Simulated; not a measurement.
# Al18P18O (cell charge −1, with a compensating background) (cell with a defect): what the fields show

Input

```
crystal:
  lattice:
    - [5.8314336284, -3.366779775, 6.3808424444]
    - [-1.0e-10, 6.7335595502, 6.3808424444]
    - [-5.8314336283, -3.3667797751, 6.3808424444]
  atoms:
    - { symbol: Al, position: [0.2281909405, 0.2274716699, 0.5507896889] }
    - { symbol: Al, position: [0.8878685876, 0.5559314503, 0.5558082287] }
    - { symbol: Al, position: [0.5516220762, 0.2275230275, 0.2273762509] }
    - { symbol: Al, position: [0.9166305323, 0.1798230121, 0.9158358854], spin: 0.1 }
    - { symbol: Al, position: [0.2282244918, 0.5509659239, 0.2273788931] }
    - { symbol: Al, position: [0.5566396712, 0.8871778458, 0.5558315419] }
    - { symbol: Al, position: [0.9192200416, 0.9154767283, 0.1771252335], spin: 0.1 }
    - { symbol: Al, position: [0.5566435453, 0.5559546105, 0.887012522] }
    - { symbol: Al, position: [0.1815099161, 0.9134194879, 0.9152737465], spin: 0.1 }
    - { symbol: Al, position: [0.6149400178, 0.2807557142, 0.614133988] }
    - { symbol: Al, position: [0.2815560193, 0.6141781921, 0.6141769694] }
    - { symbol: Al, position: [0.9483259862, 0.2769351311, 0.2768889777] }
    - { symbol: Al, position: [0.2776551608, 0.27693301, 0.9475891907] }
    - { symbol: Al, position: [0.614937487, 0.6141573419, 0.2808097069] }
    - { symbol: Al, position: [0.9422885519, 0.9416251715, 0.6069424171] }
    - { symbol: Al, position: [0.2776525698, 0.9476467375, 0.2768500018] }
    - { symbol: Al, position: [0.9423358799, 0.6069822468, 0.9415908513] }
    - { symbol: Al, position: [0.6076929806, 0.9416222629, 0.9415465515] }
    - { symbol: P, position: [0.349511234, 0.3487850676, 0.6823820633] }
    - { symbol: P, position: [0.0151095897, 0.6789577005, 0.678920332] }
    - { symbol: P, position: [0.6831796473, 0.3487864062, 0.3487492738] }
    - { symbol: P, position: [0.0148018335, 0.3465671913, 0.0102247838], spin: 0.1 }
    - { symbol: P, position: [0.3495351065, 0.6824822967, 0.3487673077] }
    - { symbol: P, position: [0.6796803583, 0.0143801007, 0.6789205457] }
    - { symbol: P, position: [0.0124090741, 0.0145019192, 0.3506962026], spin: 0.1 }
    - { symbol: P, position: [0.6796772464, 0.6789644654, 0.0143375477] }
    - { symbol: P, position: [0.3521862528, 0.0098479003, 0.0129654303], spin: 0.1 }
    - { symbol: P, position: [0.7437782594, 0.3952814968, 0.7430083637] }
    - { symbol: P, position: [0.3959667932, 0.7430952202, 0.7430355976] }
    - { symbol: P, position: [0.0698170028, 0.4035432087, 0.4034138122] }
    - { symbol: P, position: [0.4042418428, 0.4035600593, 0.0689867429] }
    - { symbol: P, position: [0.7438186208, 0.7430924286, 0.3952004999] }
    - { symbol: P, position: [0.0752717985, 0.073196877, 0.7091609678], spin: 0.1 }
    - { symbol: P, position: [0.4042350415, 0.069089755, 0.4034129889] }
    - { symbol: P, position: [0.0714394266, 0.7110140497, 0.0714480037], spin: 0.1 }
    - { symbol: P, position: [0.7072328236, 0.0723185657, 0.0715191239], spin: 0.1 }
    - { symbol: O, position: [0.0252202854, 0.0246522251, 0.024753009], spin: 0.1 }
  host:
    lattice:
      - [3.8876224189, 0.0, 0.0]
      - [-1.9438112095, 3.3667797751, 0.0]
      - [0.0, 0.0, 6.3808424444]
    atoms:
      - { symbol: Al, position: [0.3333333333, 0.6666666667, 4.68392e-05] }
      - { symbol: Al, position: [0.6666666667, 0.3333333333, 0.5000468392] }
      - { symbol: P, position: [0.3333333333, 0.6666666667, 0.3749531608] }
      - { symbol: P, position: [0.6666666667, 0.3333333333, 0.8749531608] }
total_charge: -1
basis:
  ecutwfc: 420
  xc_grid: 2
kpoints:
  mp_grid: { grid: [2, 2, 2], shift: [0.5, 0.5, 0.5] }
hamiltonian:
  xc: pbe
scf:
  occupations: { method: gaussian, width: 0.01 }
output:
  forces: true
  stress: false
  eigenvalues: true
  populations: true
  charged_corrections:
    defect_position: [0.05952381, 0.05952381, 0.05952381]
    epsilon: [[10.2174, 0.0, 0.0], [0.0, 10.2174, 0.0], [0.0, 0.0, 10.9919]]
  write_density: true
  write_potential: true
  elf: true
  volumetric_format: npy
magnetization:
  spin_polarized: true
relax:
  adjacent_minimum: "off"
  f_tol: 0.025
  max_steps: 45
```

Launched as:

```sh
dft run input.yaml --threads 4 --pin off --max-ram 10240MiB --backend cpu --events-out ev --progress --plain --runs-dir out
```

The fields are those of the run's last geometry, not of the input's.

Spin-polarised.

Method: DFT PBE, scalar-relativistic, plane waves, PAW.

Core electrons are frozen (PAW), and the valence fields are smoothed inside the atomic spheres.

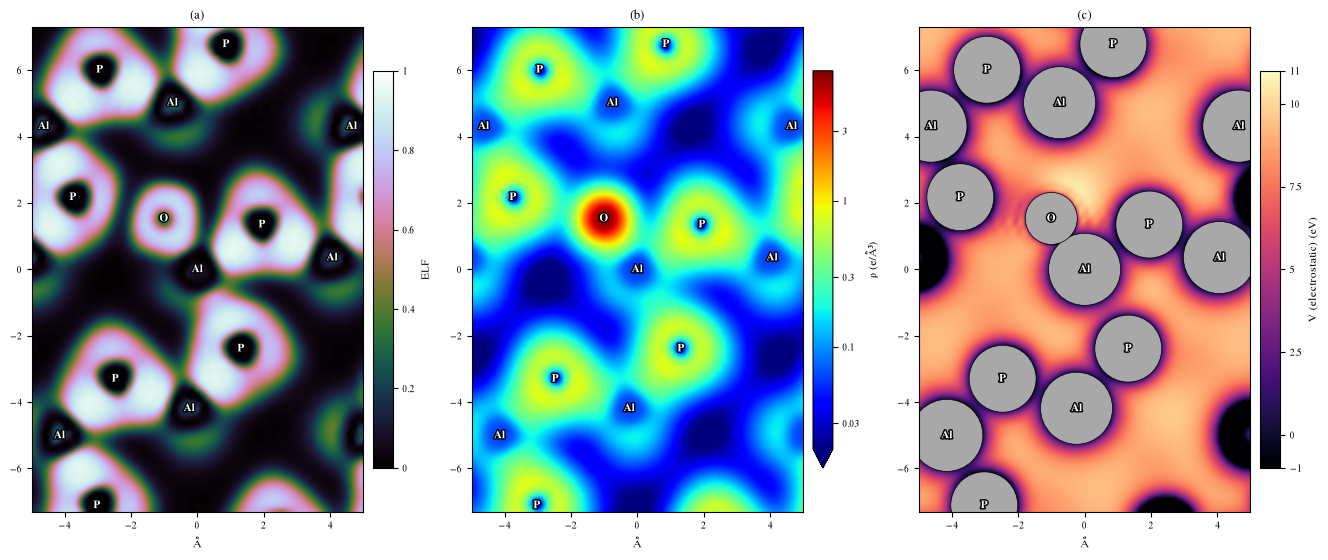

Figure 1. (a) electron localisation function; (b) valence charge density (pseudo); (c) electrostatic potential (local pseudopotential plus Hartree) felt by an electron on the (101̄) plane of the calculation cell. Grey discs cover the atomic cores in the potential map.

Question: Describe what can be read from this map.

Answer:
- Atoms in the plane: Al, P and O.
- Al–O (1.83 Å): ρ at the midpoint is about 0.68 e/Å³; the ELF peaks at about 0.85 in the valence shell of O, 0.7 Å from its nucleus, and is about 0.80 at the midpoint.
- Al–P (2.32 Å): the density is about 0.55 e/Å³ at the midpoint; the ELF peaks at about 0.95 between the atoms.
- Al–P (2.37 Å): the density is about 0.51 e/Å³ at the midpoint; the ELF peaks at about 0.95 between the atoms.
- Between the atoms the lowest density in this plane is 0.01 e/Å³.
- The ELF also peaks beside O, away from the bonds: lone-pair regions.
- Outside the cores the potential energy rises away from the atoms and is highest about 1.3 Å from the nearest atoms; its zero is arbitrary.

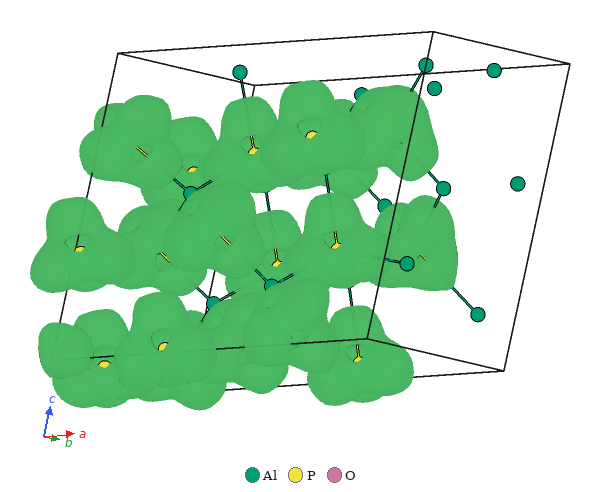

Figure 2. Isosurface of the ELF at 0.75 (green), seen at an oblique angle. Core shells and regions of very low density are left out. Sticks mark near contacts.

Question: What do the ELF domains correspond to?

Answer: At this value the surface marks out one region on O in which the atom's valence shell and bonds are merged and 18 regions on P in which the atom's valence shell and bonds are merged, counted in one cell of 37 atoms. Regions shared between cells count once.

Question: Does the calculation make it a metal, or give it a gap?

Answer: It has no gap at the Fermi level in this calculation.

Timing: the PBE relaxation behind this (37 atoms in its input) needed 3.3 min of wall time on 4 threads of Arm Neoverse V2, with a peak memory of 2 GiB. The machine was shared, and the program was a development build.
